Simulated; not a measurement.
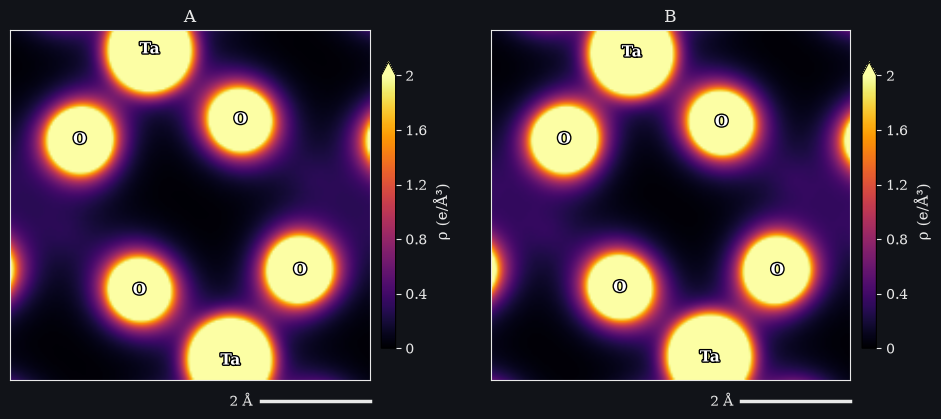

TaO$_{2}$. The valence pseudo-density of two cells that differ in size and shape, on the (111) plane of each (indices in the axes of the calculation cell), at one length scale and on one colour scale: A has 12.8 Å³ an atom and B 12.0.

Computed with DFT PBEsol, scalar-relativistic, plane waves, PAW.

The larger cell:

```
Ta O
1.0
     5.10238    0.00000    0.00000
     0.00000    5.10238    0.00000
     0.00000    0.00000    2.95253
Ta O
2 4
Direct
  0.00000 0.00000 0.50000
  0.50000 0.50000 0.00000
  0.70987 0.29013 0.50000
  0.29013 0.70987 0.50000
  0.20987 0.20987 0.00000
  0.79013 0.79013 0.00000
```

The smaller cell: a = 5.007 Å, b = 5.007 Å, c = 2.876 Å, α = 90.00°, β = 90.00°, γ = 90.00°.

**What changes from the larger cell to the smaller?**

From the larger cell to the smaller, the shortest Ta–O contact goes from 2.09 to 2.02 Å, and the density at its midpoint from 0.68 to 0.81 e/Å³; the pressure goes from −21 to −8 GPa.

Wall time of the runs with 6 atoms in the input: PBEsol single point, 14 s; PBEsol fixed-volume relaxation, 60 s. They ran on one thread of Intel Xeon Platinum 8488C (Sapphire Rapids). The times give a sense of scale, and aren't a controlled comparison. The hosts were shared with other jobs. The program was a development build.
